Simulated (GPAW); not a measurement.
System: WS₂, space group P6_3/mmc (No. 194), 6 atoms in the cell.

Space group P6_3/mmc (No. 194). a = 3.180 Å, b = 3.180 Å, c = 12.500 Å, α = 90.00°, β = 90.00°, γ = 120.00°
```json
{"atom": "W", "site": "2c", "symmetry": "-6m2", "x": "0.6667", "y": "0.3333", "z": "0.7500"}
{"atom": "S", "site": "4f", "symmetry": "3m.", "x": "0.6667", "y": "0.3333", "z": "0.3750"}
```

GPAW 26.7.0; PBE, PAW data sets generated in the run's folder for this functional, no spin polarisation, no spin-orbit coupling, 6×6×2 k mesh, 600 eV cutoff, Fermi-Dirac smearing of 0.05 eV.

Predict the main features of the band structure. The path is Γ–M–K–Γ|A–L–H–A|L–M|K–H.

A semiconductor. The gap along this path is 1.05 eV and indirect, from the valence-band top at Γ to the conduction-band bottom between K and Γ; the smallest direct gap is 1.73 eV, at K. The top valence level at Γ is a single band, not degenerate (spin aside). The top valence band spans 1.8 eV and the lowest conduction band 1.2 eV. The direct gaps are 2.24 eV at Γ, 1.83 eV at H and 3.70 eV at M.

The k mesh is coarse. Spin-orbit coupling is left out, which matters for W. LDA, GGA and most meta-GGA functionals understate gaps.

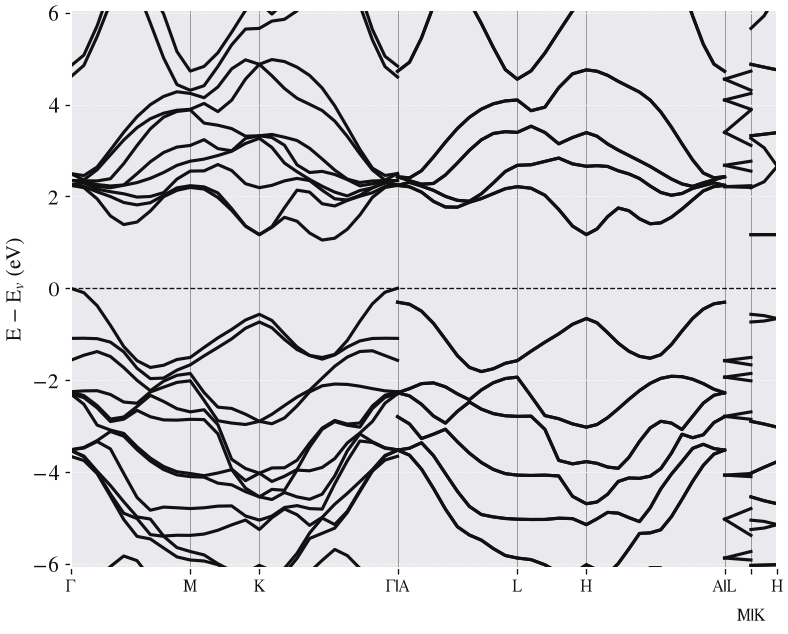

Band structure. Energies are counted from the top of the valence band.

Cost: a run of the PBE band structure behind this (6 atoms in its input) needed 2.9 min on one thread of Arm Neoverse V2. The host was shared with other jobs, which can slow a run.
